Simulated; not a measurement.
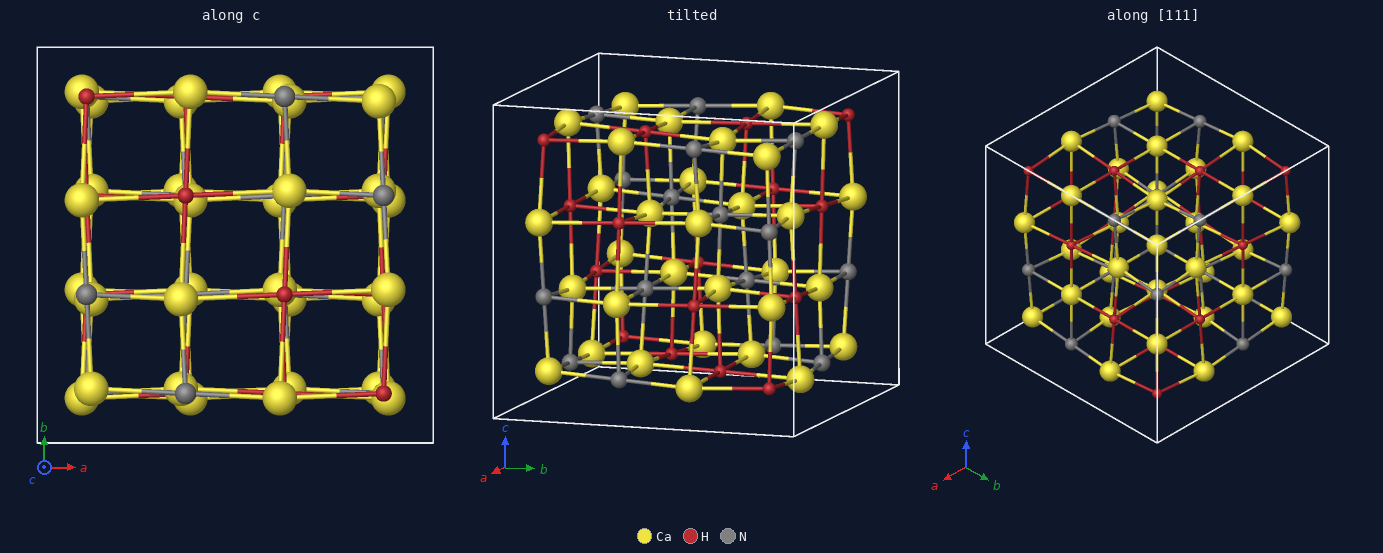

This ball-and-stick model is shown along the c axis, slightly off an axis and along [111]. The conventional unit cell is outlined; an atom on or near a face, edge or corner is repeated at each equivalent position.

Cell parameters: a = 10.09 Å, b = 10.09 Å, c = 10.09 Å, α = 90.00°, β = 90.00°, γ = 90.00°.

Connected in the drawing: Ca–H up to 2.79 Å, Ca–N up to 3.03 Å (cut-off distances).

The composition is Ca2HN.

> To which lattice type does it belong?

Face-centred cubic.

> To which atoms is each N bonded?

Each N has six Ca in a distorted octahedral arrangement at about 2.4 Å.

> What kind of network do the bonds form?

The bonds build a three-dimensional framework.

Its origin is a structure listed in the Materials Project. Earlier steps of the study may have refined or changed the cell and positions. It was the input of a calculation with the program.

Cost: the run behind this (16 atoms in its input) took 15 s (wall time) on one thread of Arm Neoverse V1. The command was `dft run input.yaml --threads 1 --pin off --max-ram 2560MiB --backend cpu --events-out ev --progress --plain --runs-dir out`. The host was shared, and the program was a development build.
